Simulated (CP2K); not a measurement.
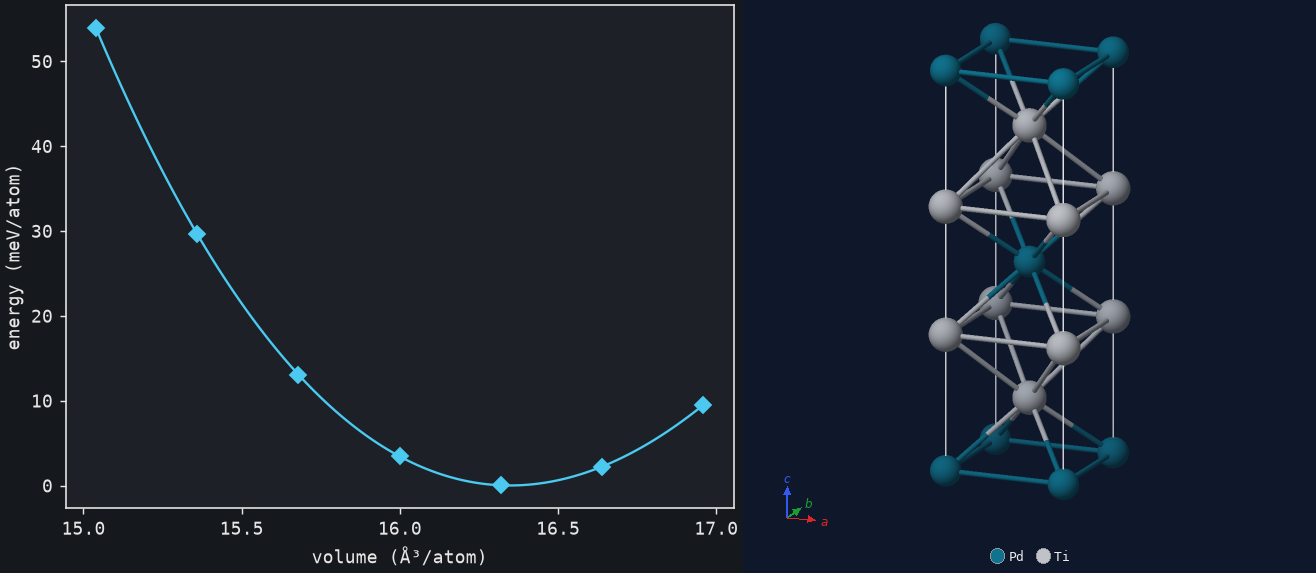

The picture above shows the energy against volume for Ti₂Pd, space group I4/mmm (No. 139). The conventional cell is drawn beside the plot.

Structure:
```xyz
3
Lattice="5.4813 0.0000 0.0000 3.7394 4.0077 0.0000 -4.6103 -2.0039 2.1850" Properties=species:S:1:pos:R:3 pbc="T T T"
Pd    0.0000    0.0000    0.0000
Ti    6.0857    2.6451    0.0000
Ti    3.1350    1.3626    0.0000
```

Calculation (CP2K 2026.2): DFT in Gaussian orbitals with a plane-wave density, no spin polarisation; energies at scaled volumes of the given cell, shape and fractions fixed, counted from the fit's minimum, third-order Birch-Murnaghan fit. Level: PBE.

k mesh 12×12×12; occupations Fermi–Dirac; smearing width 0.05 eV; potentials GTH PBE with UZH TZVP basis; density cutoff 6803 eV; program settings ngrids 5, basis sets Pd TZVP-MOLOPT-PBE-GTH-q18, basis sets Ti TZVP-MOLOPT-PBE-GTH-q12, cutoff ry 500 Ry, rel cutoff ry 60 Ry.

From this curve and the settings, what does the calculation give for the pressure at the same points?

The pressure falls from 14.21 GPa at volume 15.04 Å³/atom to −4.81 GPa at 16.96 Å³/atom, and changes sign near 16.35 Å³/atom.

```csv
volume (Å³/atom),pressure (GPa)
15.04,14.21
15.36,10.15
15.68,6.50
16.00,3.21
16.32,0.25
16.64,-2.42
16.96,-4.81
```

Keep in mind: the atomic fractions, and in a volume scan the shape, are frozen while scaling, which makes layered, chain and framework solids too stiff.

The PBE equation of state behind this (3 atoms in its input) took 67 min on one thread of Arm Neoverse N1. The host was shared with other jobs.
